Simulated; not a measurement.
Mo₁₃HS₂₆ (cell with a defect)

```cif
data_structure
_symmetry_space_group_name_H-M 'P 1'
_symmetry_Int_Tables_number 1
_cell_length_a 9.9645
_cell_length_b 9.9645
_cell_length_c 9.9645
_cell_angle_alpha 70.376
_cell_angle_beta 70.376
_cell_angle_gamma 70.376
_cell_volume 849.60
loop_
_atom_site_label
_atom_site_type_symbol
_atom_site_fract_x
_atom_site_fract_y
_atom_site_fract_z
_atom_site_occupancy
Mo1 Mo 0.07500 0.69134 0.23187 1
Mo2 Mo 0.00038 0.99926 0.00076 1
Mo3 Mo 0.15226 0.38272 0.46209 1
Mo4 Mo 0.30600 0.76790 0.92445 1
Mo5 Mo 0.38362 0.46033 0.15466 1
Mo6 Mo 0.53495 0.84159 0.61536 1
Mo7 Mo 0.77233 0.92774 0.30679 1
Mo8 Mo 0.22973 0.07493 0.69262 1
Mo9 Mo 0.46119 0.15185 0.38498 1
Mo10 Mo 0.61372 0.53657 0.84731 1
Mo11 Mo 0.69158 0.23095 0.07792 1
Mo12 Mo 0.84251 0.61083 0.53861 1
Mo13 Mo 0.92243 0.30572 0.77037 1
S1 S 0.47967 0.09169 0.63428 1
S2 S 0.40173 0.40153 0.40446 1
S3 S 0.55584 0.78676 0.86375 1
S4 S 0.71030 0.17479 0.32743 1
S5 S 0.78447 0.86053 0.55677 1
S6 S 0.94158 0.24911 0.01930 1
S7 S 0.17194 0.32463 0.71119 1
S8 S 0.63283 0.48052 0.09611 1
S9 S 0.86332 0.55614 0.78695 1
S10 S 0.02100 0.94175 0.24985 1
S11 S 0.09203 0.63199 0.48158 1
S12 S 0.24992 0.01770 0.94150 1
S13 S 0.32481 0.70975 0.17388 1
S14 S 0.33747 0.95515 0.49341 1
S15 S 0.26298 0.26160 0.26367 1
S16 S 0.41355 0.64459 0.72830 1
S17 S 0.57236 0.03121 0.18722 1
S18 S 0.63595 0.70706 0.42309 1
S19 S 0.80125 0.10791 0.88093 1
S20 S 0.03111 0.18439 0.57198 1
S21 S 0.49291 0.33822 0.95723 1
S22 S 0.72327 0.41225 0.65104 1
S23 S 0.87726 0.80243 0.11117 1
S24 S 0.95544 0.49149 0.33910 1
S25 S 0.10774 0.87729 0.80319 1
S26 S 0.18470 0.56968 0.03417 1
H1 H 0.56371 0.59255 0.47790 1
```

Spin-polarised.

The calculation used an electronic-structure code, DFT PBE, scalar-relativistic, plane waves, PAW.

Core electrons are frozen (PAW), and the valence fields are smoothed inside the atomic spheres.

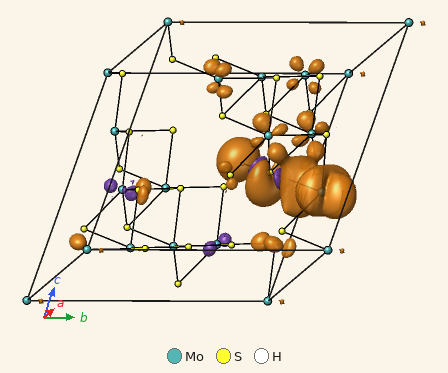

Figure 1. Isosurfaces of the spin density at +0.008 (orange) and −0.008 e/Å³ (purple), seen at an oblique angle. Sticks mark near contacts.

Where is the spin, and how is it ordered?

Answer. The spin density sits on Mo: +0.4 μB in one cell of 40 atoms, with smaller moments on other sites: H (up to +0.07 μB): with much of the spin spread outside that site. The cell of the calculation (40 atoms) carries 1.0 μB of net spin moment.

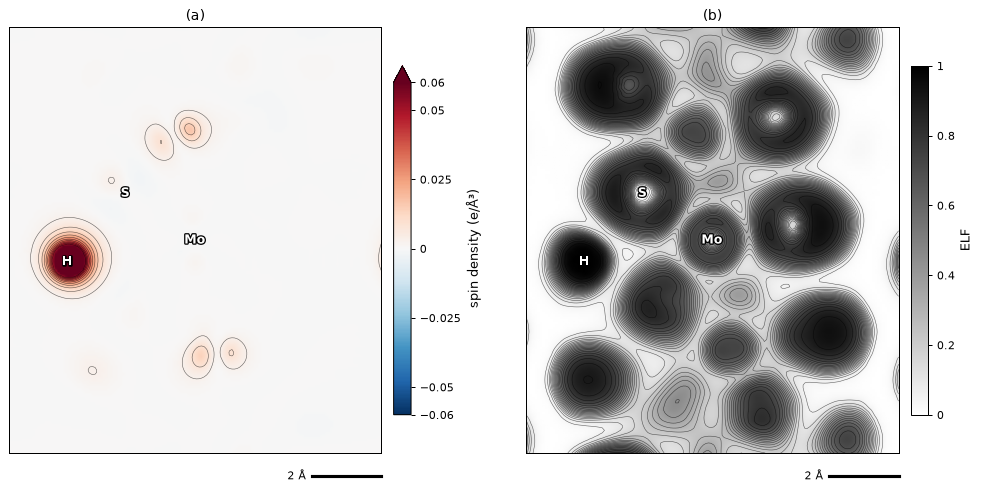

Figure 2. (a) spin density (up minus down); (b) ELF on the (110) plane of the calculation cell.

What do the fields say about this system?

Answer. The section cuts through Mo, S and H sites. Atoms just off the plane (Mo, 0.6 Å away and S, 0.3 Å away) can leave unmarked features too. Mo–S (2.42 Å): the ELF peaks at about 0.85 in the valence shell of S, 0.8 Å from its nucleus, and is about 0.45 at the midpoint. The features right at Mo lie inside the PAW spheres, where the map follows smoothed inner orbitals and isn't to be read closely.

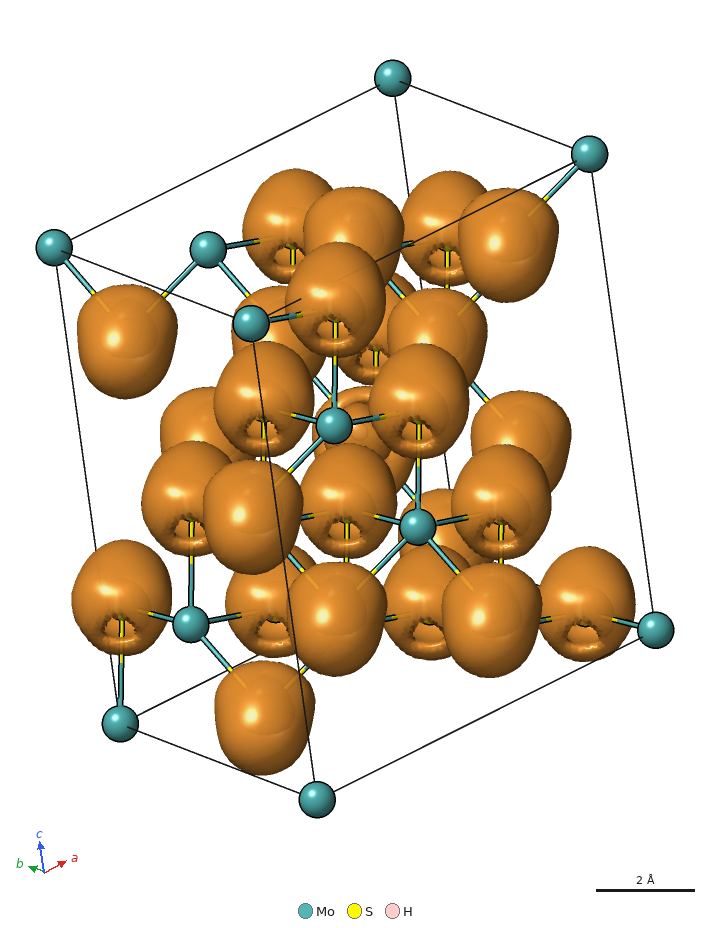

Figure 3. Isosurface of the ELF at 0.75 (orange), seen slightly off an axis. Only the valence region is drawn (cores and ρ < 0.01 e/Å³ removed). Sticks mark near contacts.

Where are the electrons localised?

Answer. At this value the surface marks out 25 regions wrapped around S (the valence shell of each) and one joined region spread over several atoms (H, S), in which their bonds and any lone pairs are merged, counted in one cell of 40 atoms. Any copies at cell faces, edges or corners count once. Along the contacts the grid gives the following. S–H (1.41 Å): the ELF climbs to about 1 towards the hydrogen, as it does in any bond to H; a covalent bond by its length. Mo–S (2.39 Å): the ELF peaks at about 0.85 in the valence shell of S, 0.8 Å from its nucleus, and is about 0.45 at the midpoint.

Metal or insulator at this level of theory?

Answer. It is gapped, with a Kohn–Sham gap of 0.45 eV on the k-point mesh, an upper bound to the gap of this method.

Time and hardware: the PBE relaxation behind this (40 atoms in its input) took 15 min of wall time on 4 threads of Intel Xeon 6975P-C (Granite Rapids), with a peak memory of 3.8 GiB. Launch command: `dft run input.yaml --threads 4 --pin off --max-ram 10240MiB --backend cpu --events-out ev --progress --plain --runs-dir out`. The host was shared with other jobs. The program was a development build.
